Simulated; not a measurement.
## Geometry relaxation of HfTe₃ (part 1 of 2)

HfTe₃ (8 atoms in the cell), computed with DFT PBEsol, scalar-relativistic, plane waves, PAW, no spin polarisation.

The structure derives from a Materials Project entry.

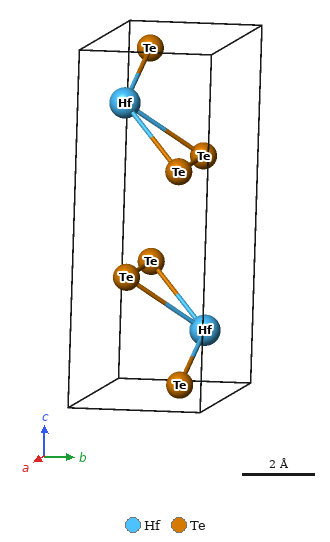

The structure as given in the input (ball-and-stick view of the cell of the calculation, seen slightly off an axis). An atom can appear more than once, as a periodic image.

Key numbers

- outcome: converged
- space group (tolerance 0.01 Å): P2₁/m (11)
- electrons treated: 148
- free energy: −72610.2699 eV
- Fermi energy: 11.887 eV
- gap on the k-point mesh: none (metallic)
- pressure: −0.01 GPa
- final volume: 223.66 Å³
- largest force (length of the vector) at the end: 0.001 eV/Å
- final cell: a = 5.857 Å, b = 3.827 Å, c = 10.064 Å, α = 90.00°, β = 97.51°, γ = 90.00°
- hardware: 2 threads of Arm Neoverse V1, 24 GiB of memory available, shared host
- wall time: 2.1 min (CPU time 4.2 min)
- peak memory: 1.3 GiB

Remarks

Spin–orbit coupling is left out, which matters for Hf.

The input
```yaml
crystal:
  lattice:
    - [5.8567960199, 0.0, 0.024013122]
    - [0.0, 3.8271547945, 0.0]
    - [-1.3559604157, 0.0, 9.9725394451]
  atoms:
    - { symbol: Hf, position: [0.2878385976, 0.75, 0.168040546] }
    - { symbol: Hf, position: [0.7121614024, 0.25, 0.831959454] }
    - { symbol: Te, position: [0.4283021176, 0.75, 0.6671809117] }
    - { symbol: Te, position: [0.5716978824, 0.25, 0.3328190883] }
    - { symbol: Te, position: [0.7630825448, 0.75, 0.0539028239] }
    - { symbol: Te, position: [0.2369174552, 0.25, 0.9460971761] }
    - { symbol: Te, position: [0.917479085, 0.75, 0.6632126852] }
    - { symbol: Te, position: [0.082520915, 0.25, 0.3367873148] }
basis:
  ecutwfc: 420
kpoints:
  mp_grid: { grid: [6, 10, 4] }
hamiltonian:
  xc: pbesol
scf:
  occupations: { method: gaussian, width: 0.1 }
output:
  forces: true
  stress: true
  eigenvalues: true
  write_density: true
  write_potential: true
  elf: true
  volumetric_format: npy
relax:
  adjacent_minimum: "off"
  f_tol: 0.005
  max_steps: 80
  cell: { stress_tol: 0.05 }
```

Run as:
```bash
dft run input.yaml --threads 2 --pin off --max-ram 5120MiB --backend cpu --events-out ev --progress --plain --runs-dir out
```

Output
```
Engine: dft, aarch64-unknown-linux-gnu
Pseudopotentials: kind: paw
Pseudopotential: Hf, paw, valence charge 26, recommended cutoff 420 eV (normal), Hf.paw
Pseudopotential: Te, paw, valence charge 16, recommended cutoff 420 eV (normal), Te.paw
Functional definition: PBEsol
  exchange = pbesol_x
  correlation = pbesol_c
Crystal: 8 atoms, lattice volume = 223.658 Å³
Basis set: ecut = 420 eV, 4387 PW (Γ), exchange–correlation on 80×54×144 points (8 copies of the dense FFT grid, shifted against one another)
Bands: 89, of which v1, the nominal top of the filled ones, is band 74 counted from 1 (73 counted from 0)
Symmetry: 4 space group operations
Space group: P21/m (ITA 11), of the structure as read, at distance tolerance 6.1e-5 Å
k-points: 84 of 240
Non-local potential: Hf, projectors of the file, l = 0: 3, l = 1: 2, l = 2: 2, l = 3: 3
Non-local potential: Te, projectors of the file, l = 0: 2, l = 1: 2, l = 2: 2, l = 3: 2
PAW form: soft (Blöchl's): semilocal exchange-correlation on the pseudo side does not see the compensation charge
PAW frozen core: Hf, regenerated for the run's functional, and the local potential with it (the file was generated under x = pbe(κ = 0.804, μ = 0.2195149727645171), c = pbe(β = 0.06672455060314922))
PAW frozen core: Te, regenerated for the run's functional, and the local potential with it (the file was generated under x = pbe(κ = 0.804, μ = 0.2195149727645171), c = pbe(β = 0.06672455060314922))
PAW one-centre angular grid: Hf, 590 points (default); XC on 64 Gauss nodes
PAW one-centre angular grid: Te, 590 points (default); XC on 64 Gauss nodes
Initial density: superposition of atomic densities (neutral atoms: chi_scale 0, normalization atom), corrected by the library's trained network
Initial wavefunctions: pseudopotential atomic-orbital guess
Functional: x = pbesol(κ = 0.804, μ = 0.12345679012345678), c = pbesol(β = 0.046)
SCF iter   1: F=—  HF=-72610.278705 eV  |F-HF|=—  |Δ(HF+E_count)|=         —  Δρ=3.81e-3  dr2=5.99e-2  ethr=1.77e-3  ⟨swp⟩=6.1  Hψ=27139  notcnv=0  defer=31
preconditioner: auto → LDOS  [metal: Δε(μ)=0.061 eV  Ē_g=11.089 eV  σ=0.100 eV  W_gap=0.33  n_scr=64 (ndim 8)  ℏωp=21.1 eV  f_vac=0.020  D(μ)=2.42/eV (n_scr^D=10)  β→1.0]
SCF iter   2: F=—  HF=-72610.274775 eV  |F-HF|=—  |Δ(HF+E_count)|=   3.93e-3  Δρ=1.79e-3  dr2=1.17e-2  ethr=4.05e-5  ⟨swp⟩=2.0  Hψ=15267  notcnv=0  defer=668
SCF iter   3: F=—  HF=-72610.270839 eV  |F-HF|=—  |Δ(HF+E_count)|=   3.94e-3  Δρ=7.73e-4  dr2=2.48e-3  ethr=7.89e-6  ⟨swp⟩=2.0  Hψ=12849  notcnv=0  defer=668
SCF iter   4: F=—  HF=-72610.270050 eV  |F-HF|=—  |Δ(HF+E_count)|=   7.89e-4  Δρ=1.55e-4  dr2=8.89e-5  ethr=1.68e-6  ⟨swp⟩=2.0  Hψ=12836  notcnv=0  defer=668
SCF iter   5: F=—  HF=-72610.269941 eV  |F-HF|=—  |Δ(HF+E_count)|=   1.09e-4  Δρ=3.88e-5  dr2=4.98e-6  ethr=6.01e-8  ⟨swp⟩=2.0  Hψ=11171  notcnv=0  defer=668
SCF iter   6: F=—  HF=-72610.269941 eV  |F-HF|=—  |Δ(HF+E_count)|=   5.72e-7  Δρ=1.41e-5  dr2=7.06e-7  ethr=3.36e-9  ⟨swp⟩=2.0  Hψ=13023  notcnv=0  defer=668
SCF iter   7: F=-72610.269941 eV  HF=-72610.269941 eV  |F-HF|=8.22e-9  |Δ(HF+E_count)|=   3.69e-8  Δρ=4.01e-6  dr2=2.09e-8  ethr=6.76e-11  ⟨swp⟩=13.0  Hψ=57693  notcnv=0
SCF 1 converged in 7 iterations: F = -72610.269941 eV  dr2 = 2.09e-8
  greatest PAW one-centre occupation: 0.998 electrons in one spin orbital (limit 2), on the Te atom at site 3 (counted from 0), in its partial waves of l = 2
relax step   1: F+E_penalty+E_count = -72610.26994088 eV  Δ(F+E_penalty+E_count) = +0.000e0 eV  max|allowed force component| = 1.021e-3 eV/Å  Δτ_max = 0.0000 Å  P = -0.006 GPa  Ω = 223.658 Å³  (7 SCF iters, dr2 threshold 1.00e-7 eV, accepted)
Initial density: handed on by an earlier stage of this run
Initial wavefunctions: pseudopotential atomic-orbital guess (no wavefunctions were taken with the density)
iter 1 solved again at ethr=2.23e-7 eV; its pass at ethr=3.10e-3 eV (dr2=3.30e-4 eV) is discarded
SCF iter   1: F=—  HF=-72610.270029 eV  |F-HF|=—  |Δ(HF+E_count)|=         —  Δρ=4.02e-6  dr2=2.02e-8  ethr=2.23e-7  ⟨swp⟩=4.0  Hψ=45529  notcnv=0
eigensolver tolerance schedule: the retry pair's looser diagonalisation over-reported the residual by 16351.09 of it (diagonalisation noise at an unbounded share of the residual, at the tolerance the schedule requests for it); recorded, not acted on — ethr = c·dr2/N_el stays at c = 1.0e-1
preconditioner: auto → LDOS  [metal: Δε(μ)=0.031 eV  Ē_g=11.098 eV  σ=0.100 eV  W_gap=0.18  n_scr=64 (ndim 8)  ℏωp=21.1 eV  f_vac=0.015  D(μ)=2.63/eV (n_scr^D=10)  β→1.0]
SCF iter   2: F=—  HF=-72610.269941 eV  |F-HF|=—  |Δ(HF+E_count)|=   8.83e-5  Δρ=1.79e-6  dr2=1.15e-8  ethr=1.36e-11  ⟨swp⟩=3.6  Hψ=17619  notcnv=0
SCF iter   3: F=—  HF=-72610.269941 eV  |F-HF|=—  |Δ(HF+E_count)|=   2.05e-9  Δρ=8.75e-7  dr2=5.25e-9  ethr=7.79e-12  ⟨swp⟩=2.0  Hψ=13540  notcnv=0
SCF iter   4: F=—  HF=-72610.269941 eV  |F-HF|=—  |Δ(HF+E_count)|=  8.73e-10  Δρ=4.36e-7  dr2=6.26e-10  ethr=3.55e-12  ⟨swp⟩=2.3  Hψ=9706  notcnv=0
SCF iter   5: F=-72610.269941 eV  HF=-72610.269941 eV  |F-HF|=1.46e-11  |Δ(HF+E_count)|=  1.60e-10  Δρ=9.90e-8  dr2=3.73e-11  ethr=1.00e-12  ⟨swp⟩=6.6  Hψ=43220  notcnv=0
SCF 2 converged in 5 iterations: F = -72610.269941 eV  dr2 = 3.73e-11
relax step   2: F+E_penalty+E_count = -72610.26994088 eV  Δ(F+E_penalty+E_count) = -5.268e-9 eV  max|allowed force component| = 1.014e-3 eV/Å  Δτ_max = 0.0000 Å  P = -0.006 GPa  Ω = 223.658 Å³  stress off target by 1.22e-2 GPa  SCF on the basis re-selected at this cell (its energy is not comparable with the rows above)  (5 SCF iters)
```

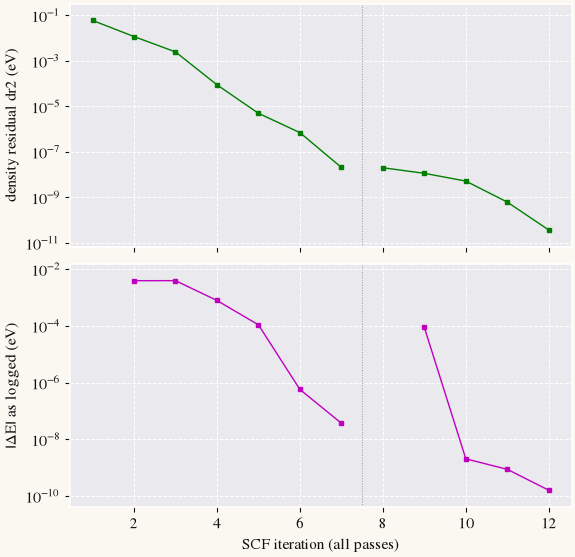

Convergence of the self-consistent field: density residual dr2 and size of the energy change against the SCF iteration. The dotted lines part the SCF passes of the relaxation: geometry steps, rejected trials and re-solves on a re-selected basis. The passes take 7 and 5 iterations.

```
basis re-selected at this cell: Δ(F+E_penalty+E_count) = -5.268e-9 eV, ΔP = +0.000 GPa vs the last step (what re-selecting the basis moved, of the pressure what is left beyond the Pulay correction that the steps carried, after the strain that the cell walked since its last selection, with what the two solves' SCF thresholds leave and, on support functions, any second-order correction that the steps lacked; it is no measure of the basis error at this ecutwfc). This SCF's stress stands 1.22e-2 GPa from its target on what of the cell is left free (relax.cell.stress_tol is 5.00e-2 GPa) and its largest allowed force component is 1.01e-3 eV/Å (relax.f_tol is 5.00e-3 eV/Å): within both
SCF converged after 5 iterations
Free energy (F): -72610.269941 eV
Harris-Foulkes:  -72610.269941 eV  (|F-HF|=1.46e-11)
Internal energy: -72610.256781 eV  (E = F + TS)
E sigma→0 (E₀):  -72610.263361 eV
Entropy (-TS):   -0.013160 eV (-1.645 meV/atom)
Fermi energy:    11.887453 eV
--- Per-component energies (eV) ---
  E_band       = -1605.423041
  E_kinetic    = 1933.965227
  E_local      = -21509.501922  (includes V_loc(G=0)·N_el)
  E_nonlocal   = -4324.370249
  E_hartree    = 11445.234644
  E_xc         = -1337.678461
  E_vxc        = -1159.983876  (∫ρ·V_xc dr)
  E_paw        = -41120.558278  (= ΣΔE_a)
  E_vpaw       = 563.999061  (= ΣTr[D̂ρ^β])
  E_aug_tail   = -0.001131  (compensation charges beyond the density's cutoff)
  E_ewald      = -17702.097686
  E_core_change = 4.751074  (= ΣΔE_core)
  E_smearing   = -0.013160  (= −TS)
  E_closure    = -0.000000  (closes the sum)
  Σ components = -72610.269941   (vs F -72610.269941, Δ=0.00e0)
--- Forces (eV/Å), atoms counted from 1 ---
  atom   1  Hf    -0.00001382    -0.00000000     0.00101390
  atom   2  Hf     0.00001382     0.00000000    -0.00101390
  atom   3  Te    -0.00055397     0.00000000    -0.00014546
  atom   4  Te     0.00055397    -0.00000000     0.00014546
  atom   5  Te     0.00075004     0.00000000     0.00083078
  atom   6  Te    -0.00075004    -0.00000000    -0.00083078
  atom   7  Te    -0.00019257    -0.00000000     0.00013318
  atom   8  Te     0.00019257     0.00000000    -0.00013318
  max |Σ_I F_I| component: 1.08e-19 eV/Å
--- Stress (GPa, compression-positive) ---
       -0.000942      -0.000000       0.000224
       -0.000000      -0.005959      -0.000000
        0.000224      -0.000000      -0.012193
  P = ⅓ Tr σ = -0.0064 GPa (-0.064 kbar)
--- Band table (eV; the first three rows and the last of 84) ---
  k-point 0: bands = ["-50.3766", "-50.3766", "-24.7997", "-24.7996", "-24.6942", "-24.6941", "-24.6815", "-24.6814", "-24.6449", "-24.6448", "-24.6446", "-24.6445", "-24.6234", "-24.6228", "-24.5229", "-24.5214", "-24.5167", "-24.5167", "-24.5139", "-24.5134", "-24.5087", "-24.5086", "-24.5012", "-24.4979", "-24.4969", "-24.4882", "-24.4881", "-24.4838", "-24.4748", "-24.4742", "-24.4724", "-24.4705", "-19.0578", "-19.0500", "-19.0093", "-19.0079", "-19.0057", "-19.0014", "-1.1920", "-0.6102", "-0.3867", "-0.3704", "-0.3696", "-0.3672", "-0.3611", "-0.3610", "-0.3598", "-0.3594", "-0.3574", "-0.3480", "-0.3473", "-0.3456", "-0.3450", "-0.3266", "0.2928", "1.5552", "2.3217", "2.3855", "5.9384", "6.2898", "7.2094", "7.2580", "7.6665", "9.5047", "9.8561", "10.0387", "10.4000", "10.6377", "11.0175", "11.3642", "11.7003", "11.8093", "12.0991", "12.6014", "12.6873", "12.8073", "14.1336", "14.4588", "14.5826", "14.9834", "15.3409", "15.3837", "15.4197", "15.7513", "15.8414", "16.1078", "16.6611", "16.7322", "16.8494"]
```
